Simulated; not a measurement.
**C: geometry relaxation (part 1 of 3)**

C (slab, 8 atoms in the cell), computed with DFT PBEsol, scalar-relativistic, plane waves, PAW, no spin polarisation.

The structure derives from an entry of the Crystallography Open Database. The input holds or restrains some coordinates. It belongs to a series of runs on one base structure; here: clean slab, lower half held.

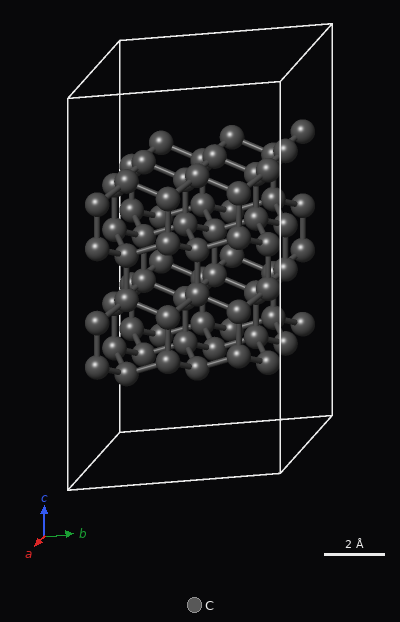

The structure as given in the input (ball-and-stick view of the 3 × 3 repeat of the cell, with the vacuum cut short, seen slightly off an axis). An atom can appear more than once, as a periodic image. Near neighbours in the periodic cell (some may lie outside the picture): C has 3 C at 1.53 Å; C has 4 C at 1.53 to 1.56 Å.

Results in brief

| quantity | value |
| --- | --- |
| outcome | converged under the restraints of the input |
| electrons treated | 32 |
| free energy | −1969.0883 eV |
| vacuum level above the Fermi level, top face | 4.50 eV |
| vacuum level above the Fermi level, bottom face | 5.84 eV |
| Fermi energy | 1.257 eV |
| gap on the k-point mesh | 0.09 eV |
| final volume | 128.50 Å³ |
| vacuum level above the Fermi level (upper face) | 4.50 eV |
| largest force (length of the vector) at the end, held atoms and coordinates included | 5.879 eV/Å |
| hardware | 2 threads of AMD EPYC (Zen 5), 32 GiB of memory available, shared host |
| wall time | 39 s (CPU time 76 s) |
| peak memory | 0.41 GiB |

Notes

Warnings of the run: the exchange-correlation potential is rough where the density is thin.

Input file
```yaml
crystal:
  lattice:
    - [2.4988149563, 0.0, 0.0]
    - [-1.2494074781, 2.1640372315, 0.0]
    - [0.0, 0.0, 23.763868273]
  atoms:
    - { symbol: C, position: [0.3333333333, 0.6666666667, 0.3576858743] }
    - { symbol: C, position: [0.6666666667, 0.3333333333, 0.3796778648] }
    - { symbol: C, position: [0.6666666667, 0.3333333333, 0.4452312946] }
    - { symbol: C, position: [0.3333333333, 0.6666666667, 0.4672232851] }
    - { symbol: C, position: [0.3333333333, 0.6666666667, 0.5327767149] }
    - { symbol: C, position: [0.6666666667, 0.3333333333, 0.5547687054] }
    - { symbol: C, position: [0.6666666667, 0.3333333333, 0.6203221352] }
    - { symbol: C, position: [0.3333333333, 0.6666666667, 0.6423141257] }
basis:
  ecutwfc: 420
kpoints:
  mp_grid: { grid: [12, 12, 1] }
hamiltonian:
  xc: pbesol
scf:
  occupations: { method: gaussian, width: 0.05 }
output:
  forces: true
  eigenvalues: true
  write_density: true
  write_potential: true
  elf: true
  volumetric_format: npy
relax:
  adjacent_minimum: "off"
  f_tol: 0.03
  max_steps: 70
  constraints: [{ sites: [0, 1, 2, 3] }]
efield:
  axis: 3
  dipole_correction: true
  ramp_width: 0.04
```

Command:
```bash
dft run input.yaml --threads 2 --pin off --max-ram 5120MiB --backend cpu --events-out ev --progress --plain --runs-dir out
```

Output
```
Engine: dft, x86_64-unknown-linux-gnu
Pseudopotentials: kind: paw
Pseudopotential: C, paw, valence charge 4, recommended cutoff 420 eV (normal), C.paw
Functional definition: PBEsol
  exchange = pbesol_x
  correlation = pbesol_c
Crystal: 8 atoms, lattice volume = 128.504 Å³
Basis set: ecut = 420 eV, 2509 PW (Γ), exchange–correlation on 36×36×320 points (8 copies of the dense FFT grid, shifted against one another)
Bands: 24, of which v1, the nominal top of the filled ones, is band 16 counted from 1 (15 counted from 0)
Symmetry: 6 space group operations
k-points: 19 of 144 (time reversal used)
Non-local potential: C, projectors of the file, l = 0: 2, l = 1: 2, l = 2: 1
PAW form: soft (Blöchl's): semilocal exchange-correlation on the pseudo side does not see the compensation charge
PAW frozen core: C, regenerated for the run's functional, and the local potential with it (the file was generated under x = pbe(κ = 0.804, μ = 0.2195149727645171), c = pbe(β = 0.06672455060314922))
PAW one-centre angular grid: C, 110 points (default); XC on 64 Gauss nodes
Initial density: superposition of atomic densities (neutral atoms: chi_scale 0, normalization atom), corrected by the library's trained network
Initial wavefunctions: pseudopotential atomic-orbital guess
Functional: x = pbesol(κ = 0.804, μ = 0.12345679012345678), c = pbesol(β = 0.046)
SCF iter   1: F=—  HF=-1967.982042 eV  |F-HF|=—  |Δ(HF+E_count)|=         —  Δρ=8.73e-3  dr2=1.01e-1  ethr=1.77e-3  p=0.000 e·Å  D=1.27e-13 V/Å  ΔV_dip=-0.00 eV  dr2_dipole=3.46e-4  V_vac-E_F(+/−)=6.59/6.59 eV  ⟨swp⟩=7.9  Hψ=2866  notcnv=0  defer=14
efield: sawtooth ramp at fractional position 0.9800 (placed from the atoms, in the widest stretch of the axis that holds none; the zero of the levels goes with the place), width 0.0400; the density the first Hamiltonian is built on has a dipole p = 0.000 e·Å; the dipole correction subtracts the counter field D = 1.27e-13 V/Å, which shifts the + side's vacuum level by -0.00 eV against the − side's; the planar-averaged density in the ramp window peaks in size at 4.4e-5 e/Å³
preconditioner: auto → LDOS  [metal: Δε(μ)=0.042 eV  Ē_g=15.481 eV  σ=0.050 eV  W_gap=0.43  n_scr=16 (ndim 8)  ℏωp=18.5 eV  f_vac=0.573  D(μ)=8.96/eV (n_scr^D=116)  β→1.0]
SCF iter   2: F=—  HF=-1967.960655 eV  |F-HF|=—  |Δ(HF+E_count)|=   2.14e-2  Δρ=3.31e-3  dr2=2.88e-2  ethr=3.15e-4  p=0.000 e·Å  D=2.95e-5 V/Å  ΔV_dip=-0.00 eV  dr2_dipole=7.08e-4  V_vac-E_F(+/−)=6.39/6.40 eV  ⟨swp⟩=3.8  Hψ=1051  notcnv=0  defer=42
SCF iter   3: F=—  HF=-1967.957679 eV  |F-HF|=—  |Δ(HF+E_count)|=   2.98e-3  Δρ=2.00e-3  dr2=1.20e-2  ethr=9.00e-5  p=-0.000 e·Å  D=-9.61e-5 V/Å  ΔV_dip=0.00 eV  dr2_dipole=4.73e-5  V_vac-E_F(+/−)=6.23/6.23 eV  ⟨swp⟩=2.8  Hψ=725  notcnv=0  defer=42
SCF iter   4: F=—  HF=-1967.957336 eV  |F-HF|=—  |Δ(HF+E_count)|=   3.43e-4  Δρ=1.06e-3  dr2=4.05e-3  ethr=3.76e-5  p=-0.000 e·Å  D=-2.68e-5 V/Å  ΔV_dip=0.00 eV  dr2_dipole=3.87e-8  V_vac-E_F(+/−)=6.05/6.05 eV  ⟨swp⟩=3.1  Hψ=749  notcnv=0  defer=42
SCF iter   5: F=—  HF=-1967.957130 eV  |F-HF|=—  |Δ(HF+E_count)|=   2.06e-4  Δρ=5.63e-4  dr2=1.81e-3  ethr=1.27e-5  p=-0.000 e·Å  D=-7.39e-6 V/Å  ΔV_dip=0.00 eV  dr2_dipole=6.65e-6  V_vac-E_F(+/−)=5.97/5.97 eV  ⟨swp⟩=2.7  Hψ=718  notcnv=0  defer=42
SCF iter   6: F=—  HF=-1967.957007 eV  |F-HF|=—  |Δ(HF+E_count)|=   1.23e-4  Δρ=3.19e-4  dr2=8.65e-4  ethr=5.64e-6  p=-0.000 e·Å  D=-3.81e-6 V/Å  ΔV_dip=0.00 eV  dr2_dipole=2.27e-6  V_vac-E_F(+/−)=5.95/5.95 eV  ⟨swp⟩=1.6  Hψ=473  notcnv=0  defer=42
SCF iter   7: F=—  HF=-1967.956920 eV  |F-HF|=—  |Δ(HF+E_count)|=   8.74e-5  Δρ=1.35e-4  dr2=1.09e-4  ethr=2.70e-6  p=0.000 e·Å  D=1.71e-5 V/Å  ΔV_dip=-0.00 eV  dr2_dipole=5.41e-6  V_vac-E_F(+/−)=5.98/5.98 eV  ⟨swp⟩=2.1  Hψ=529  notcnv=0  defer=42
SCF iter   8: F=-1967.956915 eV  HF=-1967.956920 eV  |F-HF|=4.96e-6  |Δ(HF+E_count)|=   6.05e-7  Δρ=4.08e-5  dr2=7.42e-6  ethr=7.03e-8  p=0.000 e·Å  D=3.68e-6 V/Å  ΔV_dip=-0.00 eV  dr2_dipole=1.96e-6  V_vac-E_F(+/−)=6.00/6.00 eV  ⟨swp⟩=21.1  Hψ=5549  notcnv=0
SCF 1 converged in 8 iterations: F = -1967.956915 eV  dr2 = 7.42e-6
  greatest PAW one-centre occupation: 0.652 electrons in one spin orbital (limit 2), on the C atom at site 0 (counted from 0), in its partial waves of l = 0
relax step   1: F+E_penalty+E_count = -1967.95691527 eV  Δ(F+E_penalty+E_count) = +0.000e0 eV  max|allowed force component| = 4.539e0 eV/Å  Δτ_max = 0.0000 Å  (8 SCF iters, dr2 threshold 2.25e-5 eV, accepted)
Initial density: handed on by an earlier stage of this run
Initial wavefunctions: those handed on with the density
SCF iter   1: F=—  HF=-1968.368429 eV  |F-HF|=—  |Δ(HF+E_count)|=         —  Δρ=3.04e-2  dr2=1.88e1  ethr=3.10e-3  p=0.000 e·Å  D=3.68e-6 V/Å  ΔV_dip=-0.00 eV  dr2_dipole=9.30e0  V_vac-E_F(+/−)=5.92/5.92 eV  ⟨swp⟩=4.5  Hψ=1371  notcnv=0  defer=32
efield: sawtooth ramp at fractional position 0.9800 (handed on by an earlier solve), width 0.0400; the density the first Hamiltonian is built on has a dipole p = 0.000 e·Å; the dipole correction subtracts the counter field D = 3.68e-6 V/Å, which shifts the + side's vacuum level by -0.00 eV against the − side's; the planar-averaged density in the ramp window peaks in size at 2.0e-6 e/Å³
preconditioner: auto → LDOS  [metal: Δε(μ)=0.016 eV  Ē_g=15.603 eV  σ=0.050 eV  W_gap=0.18  n_scr=16 (ndim 8)  ℏωp=18.5 eV  f_vac=0.581  D(μ)=7.71/eV (n_scr^D=90)  β→1.0]
SCF iter   2: F=—  HF=-1968.256401 eV  |F-HF|=—  |Δ(HF+E_count)|=   1.12e-1  Δρ=9.38e-3  dr2=1.21e0  ethr=3.10e-3  p=0.017 e·Å  D=2.40e-2 V/Å  ΔV_dip=-0.57 eV  dr2_dipole=5.79e-1  V_vac-E_F(+/−)=5.48/6.05 eV  ⟨swp⟩=2.3  Hψ=689  notcnv=0  defer=42
SCF iter   3: F=—  HF=-1968.279077 eV  |F-HF|=—  |Δ(HF+E_count)|=   2.27e-2  Δρ=2.14e-3  dr2=1.88e-2  ethr=3.10e-3  p=0.016 e·Å  D=2.18e-2 V/Å  ΔV_dip=-0.52 eV  dr2_dipole=3.94e-3  V_vac-E_F(+/−)=5.52/6.04 eV  ⟨swp⟩=1.8  Hψ=473  notcnv=0  defer=42
SCF iter   4: F=—  HF=-1968.275330 eV  |F-HF|=—  |Δ(HF+E_count)|=   3.75e-3  Δρ=1.30e-3  dr2=6.86e-3  ethr=5.88e-5  p=0.017 e·Å  D=2.37e-2 V/Å  ΔV_dip=-0.56 eV  dr2_dipole=7.38e-4  V_vac-E_F(+/−)=5.48/6.04 eV  ⟨swp⟩=2.4  Hψ=830  notcnv=0  defer=45
SCF iter   5: F=—  HF=-1968.274942 eV  |F-HF|=—  |Δ(HF+E_count)|=   3.87e-4  Δρ=8.60e-4  dr2=7.93e-3  ethr=2.14e-5  p=0.019 e·Å  D=2.65e-2 V/Å  ΔV_dip=-0.63 eV  dr2_dipole=2.84e-3  V_vac-E_F(+/−)=5.41/6.04 eV  ⟨swp⟩=1.5  Hψ=473  notcnv=0  defer=45
SCF iter   6: F=—  HF=-1968.274996 eV  |F-HF|=—  |Δ(HF+E_count)|=   5.40e-5  Δρ=4.41e-4  dr2=2.55e-3  ethr=2.14e-5  p=0.019 e·Å  D=2.74e-2 V/Å  ΔV_dip=-0.65 eV  dr2_dipole=1.01e-3  V_vac-E_F(+/−)=5.39/6.04 eV  ⟨swp⟩=1.5  Hψ=441  notcnv=0  defer=45
SCF iter   7: F=—  HF=-1968.274955 eV  |F-HF|=—  |Δ(HF+E_count)|=   4.14e-5  Δρ=2.54e-4  dr2=5.00e-4  ethr=7.96e-6  p=0.019 e·Å  D=2.71e-2 V/Å  ΔV_dip=-0.64 eV  dr2_dipole=1.54e-4  V_vac-E_F(+/−)=5.40/6.05 eV  ⟨swp⟩=1.5  Hψ=486  notcnv=0  defer=41
SCF iter   8: F=—  HF=-1968.274979 eV  |F-HF|=—  |Δ(HF+E_count)|=   2.37e-5  Δρ=1.22e-4  dr2=9.13e-5  ethr=3.13e-7  p=0.019 e·Å  D=2.67e-2 V/Å  ΔV_dip=-0.63 eV  dr2_dipole=1.50e-5  V_vac-E_F(+/−)=5.43/6.06 eV  ⟨swp⟩=23.1  Hψ=5685  notcnv=0
SCF iter   9: F=—  HF=-1968.274976 eV  |F-HF|=—  |Δ(HF+E_count)|=   2.34e-6  Δρ=1.46e-4  dr2=2.53e-4  ethr=2.85e-7  p=0.019 e·Å  D=2.68e-2 V/Å  ΔV_dip=-0.64 eV  dr2_dipole=1.29e-4  V_vac-E_F(+/−)=5.43/6.06 eV  ⟨swp⟩=16.8  Hψ=4701  notcnv=0  recentre
SCF iter  10: F=-1968.274969 eV  HF=-1968.274976 eV  |F-HF|=7.50e-6  |Δ(HF+E_count)|=   3.93e-8  Δρ=5.12e-5  dr2=8.41e-6  ethr=2.85e-7  p=0.019 e·Å  D=2.69e-2 V/Å  ΔV_dip=-0.64 eV  dr2_dipole=1.13e-6  V_vac-E_F(+/−)=5.43/6.07 eV  ⟨swp⟩=16.6  Hψ=4705  notcnv=0
SCF 2 converged in 10 iterations: F = -1968.274969 eV  dr2 = 8.41e-6
  greatest PAW one-centre occupation: 0.659 electrons in one spin orbital (limit 2), on the C atom at site 7 (counted from 0), in its partial waves of l = 0
relax step   2: F+E_penalty+E_count = -1968.27496881 eV  Δ(F+E_penalty+E_count) = -3.181e-1 eV  max|allowed force component| = 2.849e0 eV/Å  Δτ_max = 0.0840 Å  (10 SCF iters, dr2 threshold 1.00e-4 eV, accepted)
[... from here on the SCF iterations and repeated set-up lines of each step are left out, up to the last step ...]
SCF 3 converged in 10 iterations: F = -1968.507747 eV  dr2 = 2.19e-5
relax step   3: F+E_penalty+E_count = -1968.50774738 eV  Δ(F+E_penalty+E_count) = -2.328e-1 eV  max|allowed force component| = 1.452e0 eV/Å  Δτ_max = 0.1955 Å  (10 SCF iters, dr2 threshold 1.00e-4 eV, accepted)
SCF 4 converged in 9 iterations: F = -1968.565639 eV  dr2 = 7.50e-6
relax step   4: F+E_penalty+E_count = -1968.56563863 eV  Δ(F+E_penalty+E_count) = -5.789e-2 eV  max|allowed force component| = 8.445e-1 eV/Å  Δτ_max = 0.1033 Å  (9 SCF iters, dr2 threshold 1.00e-4 eV, accepted)
SCF 5 converged in 6 iterations: F = -1968.617567 eV  dr2 = 2.79e-5
relax step   5: F+E_penalty+E_count = -1968.61756715 eV  Δ(F+E_penalty+E_count) = -5.193e-2 eV  max|allowed force component| = 7.823e-1 eV/Å  Δτ_max = 0.1117 Å  (6 SCF iters, dr2 threshold 1.00e-4 eV, accepted)
SCF 6 converged in 6 iterations: F = -1968.675165 eV  dr2 = 2.01e-5
relax step   6: F+E_penalty+E_count = -1968.67516465 eV  Δ(F+E_penalty+E_count) = -5.760e-2 eV  max|allowed force component| = 7.587e-1 eV/Å  Δτ_max = 0.1384 Å  (6 SCF iters, dr2 threshold 1.00e-4 eV, accepted)
SCF 7 converged in 7 iterations: F = -1968.735452 eV  dr2 = 3.37e-5
relax step   7: F+E_penalty+E_count = -1968.73545199 eV  Δ(F+E_penalty+E_count) = -6.029e-2 eV  max|allowed force component| = 8.224e-1 eV/Å  Δτ_max = 0.1462 Å  (7 SCF iters, dr2 threshold 1.00e-4 eV, accepted)
SCF 8 converged in 7 iterations: F = -1968.793319 eV  dr2 = 4.76e-5
relax step   8: F+E_penalty+E_count = -1968.79331938 eV  Δ(F+E_penalty+E_count) = -5.787e-2 eV  max|allowed force component| = 7.587e-1 eV/Å  Δτ_max = 0.1099 Å  (7 SCF iters, dr2 threshold 1.00e-4 eV, accepted)
SCF 9 converged in 8 iterations: F = -1968.906294 eV  dr2 = 9.05e-6
relax step   9: F+E_penalty+E_count = -1968.90629437 eV  Δ(F+E_penalty+E_count) = -1.130e-1 eV  max|allowed force component| = 3.429e-1 eV/Å  Δτ_max = 0.1967 Å  (8 SCF iters, dr2 threshold 1.00e-4 eV, accepted)
SCF 10 converged in 14 iterations: F = -1968.969798 eV  dr2 = 1.25e-5
relax step  10: F+E_penalty+E_count = -1968.96979805 eV  Δ(F+E_penalty+E_count) = -6.350e-2 eV  max|allowed force component| = 1.707e-1 eV/Å  Δτ_max = 0.2000 Å  (14 SCF iters, dr2 threshold 2.40e-5 eV, accepted)
SCF 11 converged in 14 iterations: F = -1969.005669 eV  dr2 = 1.80e-6
relax step  11: F+E_penalty+E_count = -1969.00566928 eV  Δ(F+E_penalty+E_count) = -3.587e-2 eV  max|allowed force component| = 4.141e-1 eV/Å  Δτ_max = 0.2000 Å  (14 SCF iters, dr2 threshold 5.96e-6 eV, accepted)
SCF 12 converged in 7 iterations: F = -1969.026043 eV  dr2 = 1.13e-5
relax step  12: F+E_penalty+E_count = -1969.02604344 eV  Δ(F+E_penalty+E_count) = -2.037e-2 eV  max|allowed force component| = 1.397e-1 eV/Å  Δτ_max = 0.2000 Å  (7 SCF iters, dr2 threshold 4.25e-5 eV, accepted)
SCF 13 converged in 9 iterations: F = -1969.032100 eV  dr2 = 7.75e-9
relax step  13: F+E_penalty+E_count = -1969.03210006 eV  Δ(F+E_penalty+E_count) = -6.057e-3 eV  max|allowed force component| = 4.216e-2 eV/Å  Δτ_max = 0.1225 Å  (9 SCF iters, dr2 threshold 2.22e-6 eV, accepted)
SCF 14 converged in 11 iterations: F = -1969.036246 eV  dr2 = 5.81e-10
relax step  14: F+E_penalty+E_count = -1969.03624582 eV  Δ(F+E_penalty+E_count) = -4.146e-3 eV  max|allowed force component| = 1.178e-1 eV/Å  Δτ_max = 0.1937 Å  (11 SCF iters, accepted)
SCF 15 converged in 9 iterations: F = -1969.037365 eV  dr2 = 2.27e-9
```
